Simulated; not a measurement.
**Single-point calculation of Al23Ga8N32 (part 2 of 3)**

Al23Ga8N32 (defect cell, 63 atoms in the cell); DFT PBE, scalar-relativistic, plane waves, PAW, spin-polarised; cutoff 420 eV, 2×2×2 k-mesh, Gaussian smearing of 0.05 eV, collinear spins. The structure derives from a Materials Project entry.

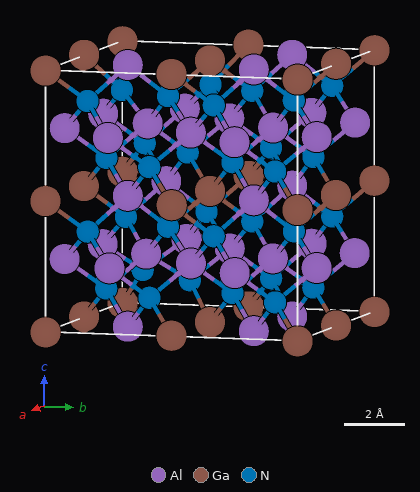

Fig. 1: The input geometry (ball-and-stick view of the cell of the calculation, seen slightly off an axis). An atom can appear more than once, as a periodic image.

## Output, continued
```
  k-point 0 ↑: bands = ["-7.8440", "-7.0016", "-6.9851", "-6.9119", "-6.8207", "-6.8196", "-6.7136", "-6.5846", "-6.5826", "-6.5530", "-6.5189", "-6.5182", "-6.4771", "-6.4768", "-6.4719", "-6.4559", "-6.4515", "-6.4510", "-6.3695", "-6.2151", "-6.1685", "-6.1681", "-6.1526", "-6.1477", "-6.1471", "-6.1270", "-6.1264", "-6.1143", "-6.0520", "-6.0086", "-6.0080", "-5.9228", "-5.3469", "-5.3363", "-5.3323", "-5.3319", "-5.3183", "-5.3162", "-5.3155", "-5.3124",
      "-5.2853", "-5.2755", "-5.2754", "-5.2744", "-5.2538", "-5.2489", "-5.2487", "-5.2430", "-5.1528", "-5.1523", "-5.1159", "-4.8343", "-4.8341", "-4.8043", "-4.7940", "-4.7939", "-4.7545", "-4.7313", "-4.6910", "-4.6632", "-4.5909", "-4.5907", "-4.5497", "-4.3816", "-4.3760", "-4.3758", "-4.2919", "-4.2917", "-4.2824", "-4.2409", "-4.2403", "-4.2370", "0.8303", "1.4496", "1.4500", "1.4907", "1.6719", "2.2774", "2.2777", "2.3857",
      "2.5201", "2.5302", "2.7524", "2.7528", "2.7866", "2.8375", "2.8745", "2.9417", "3.0059", "3.0263", "3.0264", "3.0897", "3.0902", "3.1116", "3.2793", "3.3056", "3.7033", "3.7089", "3.7803", "3.8525", "4.0703", "4.0705", "4.1488", "4.2500", "4.2503", "4.3064", "4.3542", "4.3618", "4.3622", "4.5382", "4.5389", "4.5973", "4.6139", "4.6289", "4.6295", "4.6574", "4.6578", "4.6888", "4.7000", "4.7540",
      "4.7595", "4.7687", "4.8263", "4.9720", "4.9727", "5.0129", "5.3685", "5.3685", "5.3800", "5.4542", "5.4621", "5.4627", "5.9224", "6.0884", "6.0886", "6.1310", "6.1684", "6.1798", "6.1804", "6.3620", "6.3624", "6.3777", "6.4283", "6.4730", "6.4733", "6.4916", "6.5091", "6.5671", "6.6076", "6.6496", "6.6502", "6.6995", "6.7547", "6.7549", "6.7552", "6.8094", "6.8097", "6.8122", "6.8895", "6.9306",
      "6.9339", "6.9343", "7.0263", "7.1280", "7.1299", "7.3439", "7.4087", "7.4097", "10.9719", "10.9914", "10.9926", "11.0495", "12.9747", "13.0984", "13.1106", "13.1252", "13.1261", "13.1613", "13.1696", "13.5997", "13.6381", "13.6382", "13.6629", "13.6820", "13.6821", "14.4715", "14.4808", "14.4809", "14.6786", "14.7466", "14.7472", "14.7786", "15.0217", "15.0228", "15.0493", "15.1002", "15.1011", "15.1484", "15.2935", "15.3615",
      "15.3932", "15.5403", "15.5412", "15.7559", "15.8965", "15.9897", "15.9911", "16.1796", "16.2564", "16.3091", "16.3092", "16.3246", "16.3766", "16.4724", "16.5416", "16.6016", "16.6027", "16.8011", "16.9450", "17.1104", "17.1948", "17.1959", "17.3238", "17.3377", "17.6830", "17.8831", "17.8837", "17.9170", "18.2315", "18.2318", "18.3071"]
  k-point 1 ↑: bands = ["-7.6043", "-7.5352", "-6.8556", "-6.8339", "-6.8251", "-6.7331", "-6.7118", "-6.7100", "-6.6218", "-6.6215", "-6.5408", "-6.4785", "-6.4782", "-6.4678", "-6.4672", "-6.4556", "-6.3170", "-6.2586", "-6.2537", "-6.2481", "-6.2424", "-6.2207", "-6.1616", "-6.1610", "-6.1501", "-6.1499", "-6.1132", "-6.1127", "-6.0748", "-6.0742", "-6.0203", "-5.9718", "-5.3468", "-5.3401", "-5.3364", "-5.3359", "-5.3221", "-5.3163", "-5.3158", "-5.3125",
      "-5.2854", "-5.2811", "-5.2780", "-5.2779", "-5.2538", "-5.2489", "-5.2488", "-5.2460", "-5.0808", "-5.0655", "-5.0308", "-4.9306", "-4.7865", "-4.7822", "-4.7350", "-4.7347", "-4.6926", "-4.6594", "-4.6589", "-4.6281", "-4.5366", "-4.5363", "-4.5114", "-4.5113", "-4.4392", "-4.4091", "-4.3579", "-4.3475", "-4.3470", "-4.3352", "-4.2749", "-4.2742", "1.3708", "1.5172", "1.9624", "1.9936", "1.9940", "2.0156", "2.0668", "2.0887",
      "2.0890", "2.2482", "2.3922", "2.3925", "2.4881", "2.4883", "2.7161", "2.7902", "2.7920", "2.8442", "2.9051", "2.9422", "3.0464", "3.4553", "3.5164", "3.5168", "3.6952", "3.6956", "3.7754", "3.7938", "3.8025", "3.8046", "3.9351", "3.9378", "3.9378", "3.9477", "4.0627", "4.0813", "4.0817", "4.5082", "4.7248", "4.8366", "4.8521", "4.8524", "4.9006", "4.9636", "4.9650", "5.0691", "5.5456", "5.5463",
      "5.5867", "5.5874", "5.6060", "5.6102", "5.6184", "5.6189", "5.6592", "5.6595", "5.7196", "5.7206", "5.7336", "5.7370", "5.7781", "5.8111", "5.8118", "5.8284", "5.8349", "5.8549", "5.8923", "5.8925", "5.9119", "5.9178", "6.1346", "6.1356", "6.1392", "6.1709", "6.4769", "6.5235", "6.5324", "6.5341", "6.5923", "6.6810", "6.7000", "6.7004", "6.7146", "6.7149", "6.7465", "6.7566", "6.7632", "6.7635",
      "6.8521", "6.8523", "6.9500", "6.9507", "7.0116", "7.0118", "7.2839", "7.2859", "11.5857", "11.9154", "12.0721", "12.0726", "12.1708", "12.2859", "12.2878", "12.3442", "13.7033", "13.7048", "13.7381", "13.7388", "13.7705", "13.7836", "13.9030", "13.9433", "13.9461", "14.0413", "14.0917", "14.0926", "14.0960", "14.1599", "14.2218", "14.2527", "14.2532", "14.2655", "14.9837", "14.9845", "15.0780", "15.0787", "15.1318", "15.2493",
      "15.2656", "15.4474", "15.7932", "15.9239", "15.9240", "15.9655", "15.9660", "16.1256", "16.1289", "16.1298", "16.3043", "16.3061", "16.3248", "16.5502", "16.8496", "17.0276", "17.0694", "17.1754", "17.3565", "17.4070", "17.4082", "17.4100", "17.4534", "17.5775", "17.5830", "17.5834", "17.6855", "17.7283", "17.7730", "17.7947", "17.9472"]
  k-point 2 ↑: bands = ["-7.5980", "-7.5418", "-6.8736", "-6.8518", "-6.8373", "-6.7853", "-6.6840", "-6.6333", "-6.6115", "-6.5605", "-6.5344", "-6.5272", "-6.5249", "-6.4651", "-6.4598", "-6.4204", "-6.3181", "-6.2841", "-6.2490", "-6.2480", "-6.2400", "-6.2147", "-6.2048", "-6.1545", "-6.1411", "-6.1311", "-6.1305", "-6.1197", "-6.0863", "-6.0829", "-5.9666", "-5.9649", "-5.3399", "-5.3383", "-5.3332", "-5.3313", "-5.3285", "-5.3268", "-5.3163", "-5.3146",
      "-5.2795", "-5.2782", "-5.2721", "-5.2688", "-5.2670", "-5.2648", "-5.2493", "-5.2483", "-5.0677", "-5.0543", "-5.0535", "-5.0240", "-4.7849", "-4.7739", "-4.7413", "-4.7379", "-4.6977", "-4.6658", "-4.6613", "-4.6327", "-4.4928", "-4.4890", "-4.4775", "-4.4559", "-4.4277", "-4.4142", "-4.4038", "-4.3599", "-4.3423", "-4.3363", "-4.3002", "-4.2839", "1.3793", "1.4639", "1.9582", "1.9757", "1.9850", "2.0425", "2.0571", "2.0826",
      "2.1542", "2.1599", "2.4026", "2.4285", "2.4717", "2.5710", "2.7625", "2.7843", "2.8143", "2.8764", "2.9543", "2.9806", "3.0511", "3.2638", "3.4827", "3.4951", "3.5871", "3.5980", "3.7940", "3.8103", "3.8423", "3.9009", "3.9226", "3.9650", "3.9801", "4.0100", "4.0370", "4.0598", "4.0938", "4.6291", "4.6788", "4.7639", "4.8464", "4.8474", "4.8781", "4.9168", "4.9407", "5.0400", "5.5277", "5.5582",
      "5.5756", "5.6143", "5.6166", "5.6361", "5.6430", "5.6566", "5.6693", "5.6816", "5.6929", "5.7394", "5.7567", "5.7828", "5.7848", "5.7853", "5.8167", "5.8212", "5.8222", "5.8309", "5.8424", "5.8679", "5.9184", "6.0039", "6.0931", "6.1375", "6.1538", "6.2018", "6.3588", "6.4846", "6.5316", "6.5656", "6.5938", "6.6201", "6.6571", "6.6917", "6.7339", "6.7364", "6.7643", "6.7947", "6.8301", "6.8377",
      "6.8880", "6.8887", "6.9252", "6.9530", "6.9927", "6.9961", "7.2404", "7.2644", "11.6340", "11.8401", "12.0653", "12.0702", "12.1854", "12.2686", "12.2865", "12.2995", "13.6822", "13.7020", "13.7866", "13.8067", "13.8080", "13.8459", "13.9019", "13.9034", "13.9630", "13.9657", "13.9944", "14.0357", "14.1705", "14.2232", "14.2468", "14.2663", "14.2763", "14.3070", "15.0055", "15.0171", "15.0793", "15.1245", "15.1313", "15.1590",
      "15.2881", "15.4697", "15.7988", "15.8899", "15.9020", "15.9938", "16.0010", "16.0492", "16.0667", "16.1122", "16.2837", "16.3086", "16.3859", "16.5157", "16.7462", "17.0864", "17.1090", "17.1384", "17.3012", "17.3089", "17.3444", "17.3720", "17.4632", "17.4862", "17.5262", "17.5758", "17.7685", "17.8831", "17.8871", "17.9065", "17.9358"]
  k-point 7 ↓: bands = ["-7.1157", "-7.1144", "-7.0976", "-7.0822", "-7.0812", "-7.0785", "-7.0551", "-6.7318", "-6.3090", "-6.3087", "-6.2959", "-6.2922", "-6.2921", "-6.2911", "-6.2877", "-6.2859", "-6.2750", "-6.2738", "-6.2669", "-6.2665", "-6.2559", "-6.1660", "-6.1652", "-6.1147", "-6.1019", "-6.0974", "-6.0972", "-6.0692", "-5.9569", "-5.9241", "-5.9153", "-5.9149", "-5.3343", "-5.3335", "-5.3330", "-5.3320", "-5.3320", "-5.3311", "-5.3301", "-5.3292",
      "-5.2721", "-5.2704", "-5.2701", "-5.2678", "-5.2663", "-5.2606", "-5.2605", "-5.2529", "-4.7469", "-4.7467", "-4.7465", "-4.7400", "-4.7304", "-4.7300", "-4.6998", "-4.6266", "-4.5611", "-4.5607", "-4.5556", "-4.5525", "-4.5523", "-4.5457", "-4.5455", "-4.5429", "-4.5424", "-4.5416", "-4.5278", "-4.5223", "-4.1871", "-4.1289", "-4.1285", "-4.0269", "1.9177", "1.9183", "1.9613", "1.9621", "1.9628", "1.9668", "2.0212", "2.2156",
      "2.4775", "2.4782", "2.4892", "2.5039", "2.5050", "2.5113", "2.5212", "2.5242", "2.5445", "2.6032", "2.6042", "2.6309", "2.6313", "2.8442", "2.8455", "3.6199", "3.9505", "3.9778", "4.0319", "4.0323", "4.0815", "4.0963", "4.0967", "4.1637", "4.7768", "4.7772", "4.8053", "4.8197", "4.8203", "4.8351", "4.8643", "4.8704", "4.8729", "4.8736", "4.8813", "4.8848", "4.8957", "4.8959", "4.8964", "4.9439",
      "4.9443", "4.9460", "5.1415", "5.2077", "5.2737", "5.2738", "5.3928", "5.8879", "5.9062", "5.9294", "5.9299", "5.9577", "5.9881", "5.9890", "5.9931", "6.0160", "6.0163", "6.0166", "6.0196", "6.0356", "6.0516", "6.0522", "6.0692", "6.0853", "6.1148", "6.1762", "6.2204", "6.2210", "6.7303", "6.7381", "6.7390", "6.9781", "7.0426", "7.0427", "7.0468", "7.0675", "7.0906", "7.1053", "7.1100", "7.1102",
      "7.1190", "7.1267", "7.1275", "7.1571", "7.3023", "8.4230", "8.4968", "8.5000", "12.9148", "12.9155", "12.9276", "12.9299", "12.9304", "12.9440", "13.0565", "13.0678", "13.2277", "13.2315", "13.2322", "13.2442", "13.2549", "13.2704", "13.2720", "13.3127", "13.3132", "13.3615", "13.3738", "13.4313", "13.4421", "13.4432", "13.5379", "13.5623", "13.5633", "13.5664", "13.5676", "13.7042", "13.9944", "14.2268", "14.2281", "14.2289",
      "15.9210", "15.9670", "16.0149", "16.0153", "16.0858", "16.1710", "16.1735", "16.1845", "17.0865", "17.0978", "17.1113", "17.1198", "17.1247", "17.1265", "17.1779", "17.1790", "17.2677", "17.2681", "17.2795", "17.3119", "17.4881", "17.5484", "17.6429", "17.6458", "18.0155", "18.0474", "18.0479", "18.1003", "18.1994", "18.2634", "18.2644"]
--- Löwdin populations: 63 sites ---
  site symbol       q [e]    m [muB]
     0     Al      1.8967    -0.0001
     1     Al      1.8968     0.0003
     2     Al      1.9100     0.0057
     3     Al      1.8968     0.0003
     4     Al      1.9101     0.0058
     5     Al      1.9080     0.0016
     6     Al      1.9090    -0.0003
     7     Al      1.8990    -0.0108
     8     Al      1.8989    -0.0109
     9     Al      1.8990    -0.0108
    10     Al      1.8990    -0.0109
    11     Al      1.9049    -0.0023
    12     Al      1.9049    -0.0023
    13     Al      1.9049    -0.0023
    14     Al      1.9049    -0.0023
    15     Al      1.8990    -0.0109
    16     Al      1.8990    -0.0109
    17     Al      1.9049    -0.0023
    18     Al      1.9049    -0.0023
    19     Al      1.8990    -0.0109
    20     Al      1.8989    -0.0109
    21     Al      1.9049    -0.0023
    22     Al      1.9049    -0.0023
    23     Ga     12.2733    -0.0153
    24     Ga     12.2848    -0.0023
    25     Ga     12.2733    -0.0153
    26     Ga     12.2847    -0.0023
    27     Ga     12.2731    -0.0154
    28     Ga     12.2846    -0.0023
    29     Ga     12.2733    -0.0153
    30     Ga     12.2847    -0.0023
    31      N      5.7184     0.6508
    32      N      5.9502     0.0005
    33      N      5.9489     0.0002
    34      N      5.9365     0.0407
    35      N      5.9490     0.0001
    36      N      5.9365     0.0406
    37      N      5.9403     0.0479
    38      N      5.9423     0.0045
    39      N      5.9502     0.0004
    40      N      5.7167     0.6553
    41      N      5.9366     0.0404
    42      N      5.9490     0.0001
    43      N      5.9364     0.0407
    44      N      5.9491     0.0001
    45      N      5.9423     0.0045
    46      N      5.9404     0.0478
    47      N      5.9503     0.0004
```

Timing: the run behind this (63 atoms in its input) took 2.3 min (wall time) on 8 threads of Arm Neoverse V2, with a peak memory of 6.1 GiB. The command was `dft run input.yaml --threads 8 --pin off --max-ram 16384MiB --backend cpu --events-out ev --progress --plain --runs-dir out`. The host was shared, and the program was a development build.
